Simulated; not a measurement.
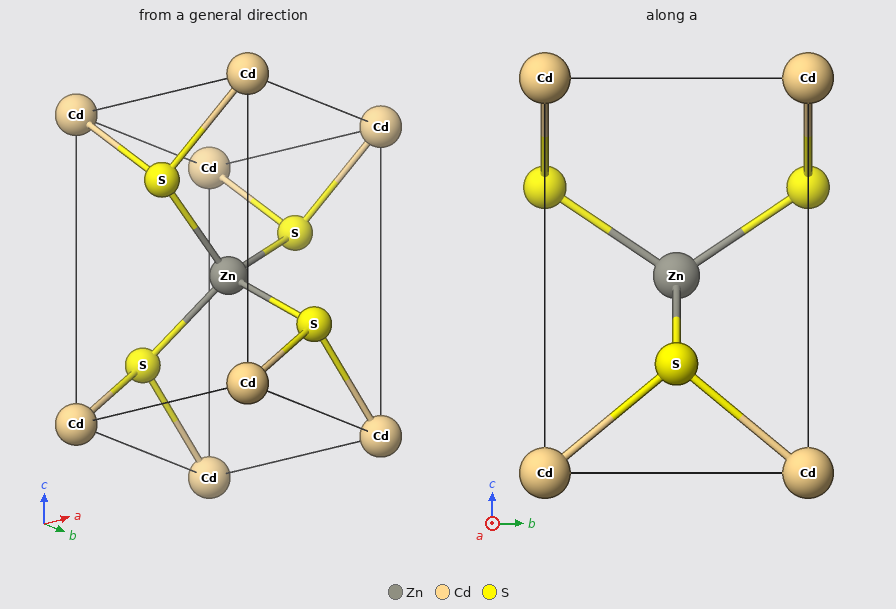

The crystal in a ball-and-stick representation, seen from a general direction and along the a axis. One conventional unit cell is framed, with atoms on its boundary repeated.

**Work out the formula from the picture.**

ZnCdS2. The cell holds 1 Zn, 1 Cd, 2 S, counting shared atoms by their share.

**What is the Hermann-Mauguin symbol of the space group?**

P-4m2 (No. 115), with Zn on 1c, Cd on 1a and S on 2g.

**To which atoms is each Zn bonded?**

Each Zn has four S in a tetrahedral arrangement.

Its origin is a structure listed in the Materials Project. The cell was then strained or its atoms displaced on purpose. It went into a calculation with the program.

Run time: the PBEsol single point behind this (4 atoms in its input) took 12 s (wall time) on one thread (processor not recorded). The program was a development build.
